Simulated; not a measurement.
# YbO: moment against volume

Aim: scale the cell of YbO and follow its moments, with and without spin polarisation. Methods of the runs shown: PAW.

Computed with an electronic-structure code (DFT, PBE, PAW with the program's default frozen-core files, scalar-relativistic, unless a step's input says otherwise).

**1. The system as given**

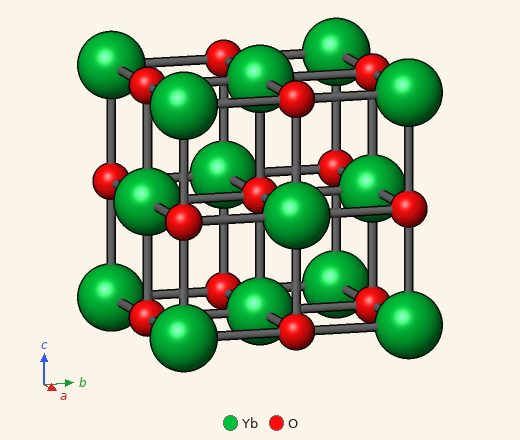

Start, viewed slightly off an axis; ytterbium green, oxygen red. Atoms on the faces are drawn again on the opposite ones. The cell drawn here is the conventional one.

Structure file:

```cif
data_structure
_symmetry_space_group_name_H-M 'P 1'
_symmetry_Int_Tables_number 1
_cell_length_a 3.4365
_cell_length_b 3.4365
_cell_length_c 3.4365
_cell_angle_alpha 60.000
_cell_angle_beta 60.000
_cell_angle_gamma 60.000
_cell_volume 28.70
loop_
_atom_site_label
_atom_site_type_symbol
_atom_site_fract_x
_atom_site_fract_y
_atom_site_fract_z
_atom_site_occupancy
Yb1 Yb 0.00000 0.00000 0.00000 1
O1 O 0.50000 0.50000 0.50000 1
```

Atoms are numbered in the order of the input: Yb1, O2.

**2. Free moments from the typed start, PAW**

File input.yaml:

```yaml
crystal:
  lattice:
    - [0.0, 2.43, 2.43]
    - [2.43, 0.0, 2.43]
    - [2.43, 2.43, 0.0]
  atoms:
    - { symbol: Yb, position: [0.0, 0.0, 0.0], spin: 1.0 }
    - { symbol: O, position: [0.5, 0.5, 0.5] }
magnetization:
  spin_polarized: true
kpoints:
  mp_grid: { grid: [14, 14, 14] }
scf:
  occupations: { method: fermi_dirac, width: 0.1 }
hamiltonian:
  xc: pbe
  pseudopotentials: { kind: paw }
output:
  forces: true
  stress: true
  eigenvalues: true
  populations: true
  write_density: true
  write_potential: true
  elf: true
  volumetric_format: npy
```

On the command line:

```sh
$ dft run input.yaml --threads 1 --pin off --max-ram 3072MiB --backend cpu --events-out ev --progress --plain --runs-dir out
```

Output, shortened:

```text
Warning: where an SCF of this run starts from atoms to list the orders of its open shells, Yb (site 0, from 0) starts with 0.44 μB on its 4f shell and 0.44 μB on its 5d shell, in the place of the 1.00 μB that the deck gives it: its open shells can hold no more by Hund's first rule. To [...]
Yb: projections on atomic orbitals take those of the free atom [Kr 4d10] 4f14 5s2 5p6 5d0 6s2, of charge +0.00 (hamiltonian.pseudopotentials.projection_atoms); the dataset's partial waves leave at most 1.5e-4 of an orbital's norm unspanned inside its sphere
[...]
Pseudopotentials: kind: paw
Pseudopotential: Yb, paw, valence charge 24, recommended cutoff 420 eV (normal)
Pseudopotential: O, paw, valence charge 6, recommended cutoff 420 eV (normal)
Functional definition: PBE
[...]
Crystal: 2 atoms, lattice volume = 28.698 Å³
Basis set: ecut = 420 eV, 537 PW (Γ), exchange–correlation on 48×48×48 points (8 copies of the dense FFT grid, shifted against one another)
[...]
WARN: the starting moments were not kept: the SCF closed with an absolute magnetisation of 4.0e-6 μB, where they sum to 1 μB in size (1 site). That is at most 0.1 of that sum. Measured as dr2_m measures the in/out step, that magnetisation stands 6.9e-12 eV from none, at or under the [...]
Per-site moments (μB) at R_I (Å): [(1.1302633644354038e-6, 1.002375), (6.44930129331005e-7, 1.002375)]
Free energy (F): -14365.667492 eV
[...]
E sigma→0 (E₀):  -14365.637118 eV
Entropy (-TS):   -0.060746 eV (-30.373 meV/atom)
Fermi energy:    16.892753 eV
[...]
--- Forces (eV/Å), atoms counted from 1 ---
  atom   1  Yb    -0.00000000    -0.00000000     0.00000000
  atom   2  O      0.00000000    -0.00000000     0.00000000
[...]
--- Stress (GPa, compression-positive) ---
       -2.563057      -0.000000       0.000000
        0.000000      -2.563057       0.000000
        0.000000      -0.000000      -2.563057
  P = ⅓ Tr σ = -2.5631 GPa (-25.631 kbar)
--- Band table (eV; the first three rows and the last of 208) ---
  k-point 0 ↑: bands = ["-34.8231", "-6.9294", "-6.9294", "-6.9294", "-3.0562", "12.3267", "12.3267", "12.3267", "16.1274", "16.1900", "16.4309", "16.4309", "16.4309", "16.6504", "16.6504", "16.6504", "19.2805", "19.2805", "19.2805", "21.6956"]
[...]
--- Löwdin populations: 2 sites ---
  site symbol       q [e]    m [muB]
     0     Yb     23.4855    -0.0000
     1      O      6.4831     0.0000
  spilling = 0.001045 (of n_electrons = 30.000000)
```

Run time: 9.3 s. Hardware: 1 thread of Intel Xeon Platinum 8488C (Sapphire Rapids), shared host; peak memory 0.45 GiB.

In short: total moment 0.00 μB; site moments Yb1 0.00, O2 0.00 μB; pressure -2.56 GPa; no gap.

The fields are shown in the conventional cell of this run's space group, carried over from its grid by interpolation.

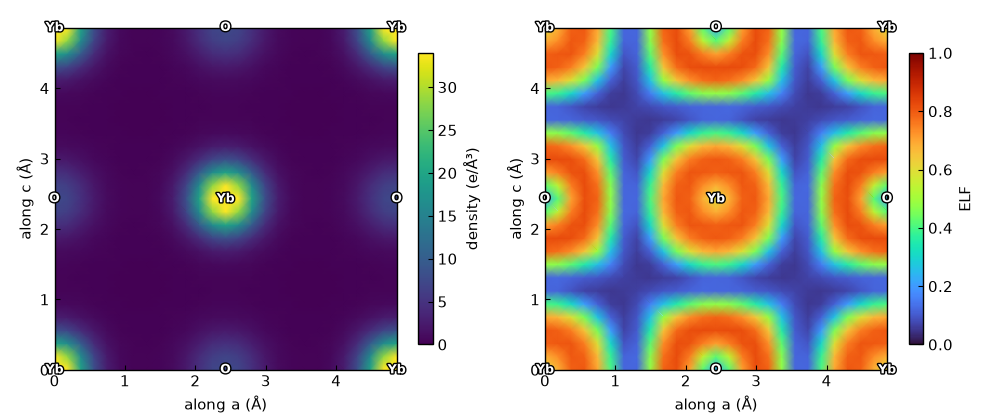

Density (left) and ELF (right) in a lattice plane of the grid's cell (edges 4.86 and 4.86 Å, at 0.000 of the third edge), which holds Yb and O. Only atoms in the plane are labelled; the density scale stops at 33.99 e/Å³. Both are smooth fields of the valence electrons: close to the nuclei they are not physical.

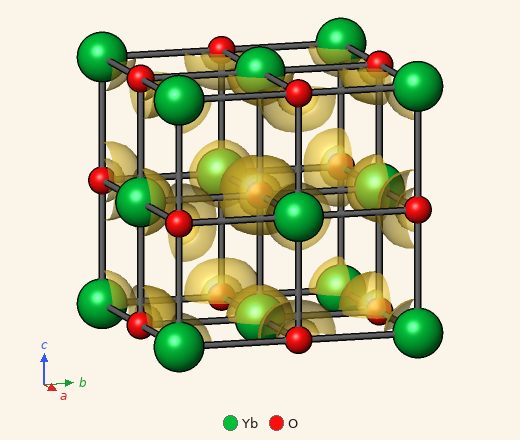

Surface of ELF = 0.76, drawn in one cell.

Outside the cores ELF peaks at 0.82 in the shell around O, 0.6 Å from O.

**3. No spin polarisation, PAW**

File input.yaml:

```yaml
crystal:
  lattice:
    - [0.0, 2.43, 2.43]
    - [2.43, 0.0, 2.43]
    - [2.43, 2.43, 0.0]
  atoms:
    - { symbol: Yb, position: [0.0, 0.0, 0.0] }
    - { symbol: O, position: [0.5, 0.5, 0.5] }
kpoints:
  mp_grid: { grid: [14, 14, 14] }
scf:
  occupations: { method: fermi_dirac, width: 0.1 }
hamiltonian:
  xc: pbe
  pseudopotentials: { kind: paw }
output:
  forces: true
  stress: true
  eigenvalues: true
```

On the command line:

```sh
$ dft run input.yaml --threads 1 --pin off --max-ram 3072MiB --backend cpu --events-out ev --progress --plain --runs-dir out
```

Output, shortened:

```text
[...]
Pseudopotentials: kind: paw
Pseudopotential: Yb, paw, valence charge 24, recommended cutoff 420 eV (normal)
Pseudopotential: O, paw, valence charge 6, recommended cutoff 420 eV (normal)
Functional definition: PBE
[...]
Crystal: 2 atoms, lattice volume = 28.698 Å³
Basis set: ecut = 420 eV, 537 PW (Γ), exchange–correlation on 48×48×48 points (8 copies of the dense FFT grid, shifted against one another)
[...]
--- Stress (GPa, compression-positive) ---
       -2.562140       0.000000       0.000000
        0.000000      -2.562140       0.000000
       -0.000000      -0.000000      -2.562140
  P = ⅓ Tr σ = -2.5621 GPa (-25.621 kbar)
--- Band table (eV; the first three rows and the last of 104) ---
  k-point 0: bands = ["-34.8232", "-6.9294", "-6.9294", "-6.9294", "-3.0562", "12.3267", "12.3267", "12.3267", "16.1273", "16.1900", "16.4308", "16.4308", "16.4308", "16.6503", "16.6503", "16.6503", "19.2805", "19.2805", "19.2805"]
[...]
```

Run time: 2.3 s. Hardware: 1 thread of Intel Xeon Platinum 8488C (Sapphire Rapids), shared host; peak memory 0.39 GiB.

Result: pressure -2.56 GPa; no gap.

**4. Volume scaled by 0.7, PAW**

File input.yaml:

```yaml
crystal:
  lattice:
    - [0.0, 2.1576067242, 2.1576067242]
    - [2.1576067242, 0.0, 2.1576067242]
    - [2.1576067242, 2.1576067242, 0.0]
  atoms:
    - { symbol: Yb, position: [0.0, 0.0, 0.0], spin: 1.0 }
    - { symbol: O, position: [0.5, 0.5, 0.5] }
magnetization:
  spin_polarized: true
kpoints:
  mp_grid: { grid: [14, 14, 14] }
scf:
  occupations: { method: fermi_dirac, width: 0.1 }
hamiltonian:
  xc: pbe
  pseudopotentials: { kind: paw }
output:
  forces: true
  stress: true
  eigenvalues: true
  populations: true
```

On the command line:

```sh
$ dft run input.yaml --threads 1 --pin off --max-ram 3072MiB --backend cpu --events-out ev --progress --plain --runs-dir out
```

Output, shortened:

```text
Warning: where an SCF of this run starts from atoms to list the orders of its open shells, Yb (site 0, from 0) starts with 0.44 μB on its 4f shell and 0.44 μB on its 5d shell, in the place of the 1.00 μB that the deck gives it: its open shells can hold no more by Hund's first rule. To [...]
Yb: projections on atomic orbitals take those of the free atom [Kr 4d10] 4f14 5s2 5p6 5d0 6s2, of charge +0.00 (hamiltonian.pseudopotentials.projection_atoms); the dataset's partial waves leave at most 1.5e-4 of an orbital's norm unspanned inside its sphere
[...]
Pseudopotentials: kind: paw
Pseudopotential: Yb, paw, valence charge 24, recommended cutoff 420 eV (normal)
[...]
WARN: the starting moments were not kept: the SCF closed with an absolute magnetisation of 1.5e-6 μB, where they sum to 1 μB in size (1 site). That is at most 0.1 of that sum. Measured as dr2_m measures the in/out step, that magnetisation stands 4.4e-12 eV from none, at or under the [...]
  atom   1  Yb    -0.00000000    -0.00000000    -0.00000000
  atom   2  O      0.00000000    -0.00000000    -0.00000000
[...]
--- Stress (GPa, compression-positive) ---
       82.946921       0.000000       0.000000
       -0.000000      82.946921      -0.000000
        0.000000      -0.000000      82.946921
  P = ⅓ Tr σ = 82.9469 GPa (829.469 kbar)
--- Band table (eV; the first three rows and the last of 208) ---
  k-point 0 ↑: bands = ["-27.3359", "1.1123", "1.1123", "1.1123", "2.9135", "18.9002", "18.9002", "18.9002", "23.2057", "23.7981", "23.7981", "23.7981", "24.3291", "24.3291", "24.3291", "26.3475", "26.6662", "26.6662", "26.6662", "30.0608"]
[...]
--- Löwdin populations: 2 sites ---
  site symbol       q [e]    m [muB]
     0     Yb     23.6975    -0.0000
     1      O      6.2815    -0.0000
  spilling = 0.000700 (of n_electrons = 30.000000)
```

Run time: 6.8 s. Hardware: 1 thread of Intel Xeon Platinum 8488C (Sapphire Rapids), shared host; peak memory 0.42 GiB.

In short: total moment 0.00 μB; site moments Yb1 0.00, O2 0.00 μB; pressure 82.95 GPa; no gap.

**5. Volume scaled by 0.7, no spin polarisation, PAW**

Edit input.yaml of step 4 so:

```diff
@@ -6,6 +6,4 @@
   atoms:
-    - { symbol: Yb, position: [0.0, 0.0, 0.0], spin: 1.0 }
+    - { symbol: Yb, position: [0.0, 0.0, 0.0] }
     - { symbol: O, position: [0.5, 0.5, 0.5] }
-magnetization:
-  spin_polarized: true
 kpoints:
@@ -21,2 +19 @@
   eigenvalues: true
-  populations: true
```

On the command line:

```sh
$ dft run input.yaml --threads 1 --pin off --max-ram 3072MiB --backend cpu --events-out ev --progress --plain --runs-dir out
```

Output, shortened:

```text
[...]
Pseudopotentials: kind: paw
Pseudopotential: Yb, paw, valence charge 24, recommended cutoff 420 eV (normal)
Pseudopotential: O, paw, valence charge 6, recommended cutoff 420 eV (normal)
Functional definition: PBE
[...]
Crystal: 2 atoms, lattice volume = 20.088 Å³
Basis set: ecut = 420 eV, 387 PW (Γ), exchange–correlation on 48×48×48 points (8 copies of the dense FFT grid, shifted against one another)
[...]
--- Stress (GPa, compression-positive) ---
       82.948089       0.000000       0.000000
        0.000000      82.948089      -0.000000
        0.000000      -0.000000      82.948089
  P = ⅓ Tr σ = 82.9481 GPa (829.481 kbar)
--- Band table (eV; the first three rows and the last of 104) ---
  k-point 0: bands = ["-27.3360", "1.1122", "1.1122", "1.1122", "2.9136", "18.9002", "18.9002", "18.9002", "23.2057", "23.7981", "23.7981", "23.7981", "24.3290", "24.3290", "24.3290", "26.3475", "26.6662", "26.6662", "26.6662"]
[...]
```

Run time: 2.1 s. Hardware: 1 thread of Intel Xeon Platinum 8488C (Sapphire Rapids), shared host; peak memory 0.38 GiB.

Read from it: pressure 82.95 GPa; no gap.

**6. Volume scaled by 0.76, PAW**

File input.yaml:

```yaml
crystal:
  lattice:
    - [0.0, 2.2175706808, 2.2175706808]
    - [2.2175706808, 0.0, 2.2175706808]
    - [2.2175706808, 2.2175706808, 0.0]
  atoms:
    - { symbol: Yb, position: [0.0, 0.0, 0.0], spin: 1.0 }
    - { symbol: O, position: [0.5, 0.5, 0.5] }
magnetization:
  spin_polarized: true
kpoints:
  mp_grid: { grid: [14, 14, 14] }
scf:
  occupations: { method: fermi_dirac, width: 0.1 }
hamiltonian:
  xc: pbe
  pseudopotentials: { kind: paw }
output:
  forces: true
  stress: true
  eigenvalues: true
  populations: true
```

On the command line:

```sh
$ dft run input.yaml --threads 1 --pin off --max-ram 3072MiB --backend cpu --events-out ev --progress --plain --runs-dir out
```

Output, shortened:

```text
Warning: where an SCF of this run starts from atoms to list the orders of its open shells, Yb (site 0, from 0) starts with 0.44 μB on its 4f shell and 0.44 μB on its 5d shell, in the place of the 1.00 μB that the deck gives it: its open shells can hold no more by Hund's first rule. To [...]
Yb: projections on atomic orbitals take those of the free atom [Kr 4d10] 4f14 5s2 5p6 5d0 6s2, of charge +0.00 (hamiltonian.pseudopotentials.projection_atoms); the dataset's partial waves leave at most 1.5e-4 of an orbital's norm unspanned inside its sphere
[...]
Pseudopotentials: kind: paw
Pseudopotential: Yb, paw, valence charge 24, recommended cutoff 420 eV (normal)
[...]
WARN: the starting moments were not kept: the SCF closed with an absolute magnetisation of 4.6e-6 μB, where they sum to 1 μB in size (1 site). That is at most 0.1 of that sum. Measured as dr2_m measures the in/out step, that magnetisation stands 2.4e-11 eV from none, at or under the [...]
  atom   1  Yb    -0.00000000     0.00000000    -0.00000000
  atom   2  O      0.00000000    -0.00000000    -0.00000000
[...]
--- Stress (GPa, compression-positive) ---
       51.350750      -0.000000      -0.000000
        0.000000      51.350750       0.000000
       -0.000000       0.000000      51.350750
  P = ⅓ Tr σ = 51.3508 GPa (513.508 kbar)
--- Band table (eV; the first three rows and the last of 208) ---
  k-point 0 ↑: bands = ["-29.2310", "-0.9610", "-0.9610", "-0.9610", "1.3073", "17.1745", "17.1745", "17.1745", "21.3833", "21.8914", "21.8914", "21.8914", "22.3246", "22.3246", "22.3246", "23.6482", "24.7688", "24.7688", "24.7688", "27.9083"]
[...]
--- Löwdin populations: 2 sites ---
  site symbol       q [e]    m [muB]
     0     Yb     23.6456    -0.0000
     1      O      6.3320    -0.0000
  spilling = 0.000745 (of n_electrons = 30.000000)
```

Run time: 6.9 s. Hardware: 1 thread of Intel Xeon Platinum 8488C (Sapphire Rapids), shared host; peak memory 0.43 GiB.

Result: total moment 0.00 μB; site moments Yb1 0.00, O2 0.00 μB; pressure 51.35 GPa; no gap.

**7. Volume scaled by 0.76, no spin polarisation, PAW**

Edit input.yaml of step 6 so:

```diff
@@ -6,6 +6,4 @@
   atoms:
-    - { symbol: Yb, position: [0.0, 0.0, 0.0], spin: 1.0 }
+    - { symbol: Yb, position: [0.0, 0.0, 0.0] }
     - { symbol: O, position: [0.5, 0.5, 0.5] }
-magnetization:
-  spin_polarized: true
 kpoints:
@@ -21,2 +19 @@
   eigenvalues: true
-  populations: true
```

On the command line:

```sh
$ dft run input.yaml --threads 1 --pin off --max-ram 3072MiB --backend cpu --events-out ev --progress --plain --runs-dir out
```

Output, shortened:

```text
[...]
Pseudopotentials: kind: paw
Pseudopotential: Yb, paw, valence charge 24, recommended cutoff 420 eV (normal)
Pseudopotential: O, paw, valence charge 6, recommended cutoff 420 eV (normal)
Functional definition: PBE
[...]
Crystal: 2 atoms, lattice volume = 21.810 Å³
Basis set: ecut = 420 eV, 411 PW (Γ), exchange–correlation on 48×48×48 points (8 copies of the dense FFT grid, shifted against one another)
[...]
--- Stress (GPa, compression-positive) ---
       51.347126       0.000000       0.000000
        0.000000      51.347126       0.000000
       -0.000000      -0.000000      51.347126
  P = ⅓ Tr σ = 51.3471 GPa (513.471 kbar)
--- Band table (eV; the first three rows and the last of 104) ---
  k-point 0: bands = ["-29.2310", "-0.9610", "-0.9610", "-0.9610", "1.3073", "17.1745", "17.1745", "17.1745", "21.3836", "21.8917", "21.8917", "21.8917", "22.3249", "22.3249", "22.3249", "23.6482", "24.7688", "24.7688", "24.7688"]
[...]
```

It took 2.1 s on 1 thread of Intel Xeon Platinum 8488C (Sapphire Rapids), shared host; peak memory 0.39 GiB.

Read from it: pressure 51.35 GPa; no gap.

**8. Volume scaled by 0.82, PAW**

File input.yaml:

```yaml
crystal:
  lattice:
    - [0.0, 2.2744560944, 2.2744560944]
    - [2.2744560944, 0.0, 2.2744560944]
    - [2.2744560944, 2.2744560944, 0.0]
  atoms:
    - { symbol: Yb, position: [0.0, 0.0, 0.0], spin: 1.0 }
    - { symbol: O, position: [0.5, 0.5, 0.5] }
magnetization:
  spin_polarized: true
kpoints:
  mp_grid: { grid: [14, 14, 14] }
scf:
  occupations: { method: fermi_dirac, width: 0.1 }
hamiltonian:
  xc: pbe
  pseudopotentials: { kind: paw }
output:
  forces: true
  stress: true
  eigenvalues: true
  populations: true
```

On the command line:

```sh
$ dft run input.yaml --threads 1 --pin off --max-ram 3072MiB --backend cpu --events-out ev --progress --plain --runs-dir out
```

Output, shortened:

```text
Warning: where an SCF of this run starts from atoms to list the orders of its open shells, Yb (site 0, from 0) starts with 0.44 μB on its 4f shell and 0.44 μB on its 5d shell, in the place of the 1.00 μB that the deck gives it: its open shells can hold no more by Hund's first rule. To [...]
Yb: projections on atomic orbitals take those of the free atom [Kr 4d10] 4f14 5s2 5p6 5d0 6s2, of charge +0.00 (hamiltonian.pseudopotentials.projection_atoms); the dataset's partial waves leave at most 1.5e-4 of an orbital's norm unspanned inside its sphere
[...]
Pseudopotentials: kind: paw
Pseudopotential: Yb, paw, valence charge 24, recommended cutoff 420 eV (normal)
[...]
WARN: the starting moments were not kept: the SCF closed with an absolute magnetisation of 8.9e-7 μB, where they sum to 1 μB in size (1 site). That is at most 0.1 of that sum. Measured as dr2_m measures the in/out step, that magnetisation stands 1.3e-12 eV from none, at or under the [...]
  atom   1  Yb    -0.00000000     0.00000000     0.00000000
  atom   2  O      0.00000000    -0.00000000    -0.00000000
[...]
--- Stress (GPa, compression-positive) ---
       29.754068       0.000000      -0.000000
        0.000000      29.754068       0.000000
       -0.000000       0.000000      29.754068
  P = ⅓ Tr σ = 29.7541 GPa (297.541 kbar)
--- Band table (eV; the first three rows and the last of 208) ---
  k-point 0 ↑: bands = ["-30.8877", "-2.7509", "-2.7509", "-2.7509", "-0.0423", "15.6975", "15.6975", "15.6975", "19.8110", "20.2523", "20.2523", "20.2523", "20.6108", "20.6108", "20.6108", "21.3548", "23.1257", "23.1257", "23.1257", "26.0466"]
[...]
--- Löwdin populations: 2 sites ---
  site symbol       q [e]    m [muB]
     0     Yb     23.5997    -0.0000
     1      O      6.3762     0.0000
  spilling = 0.000804 (of n_electrons = 30.000000)
```

It took 7.2 s on 1 thread of Intel Xeon Platinum 8488C (Sapphire Rapids), shared host; peak memory 0.44 GiB.

Read from it: total moment 0.00 μB; site moments Yb1 0.00, O2 0.00 μB; pressure 29.75 GPa; no gap.

(Part 1 of 3 ends here.)
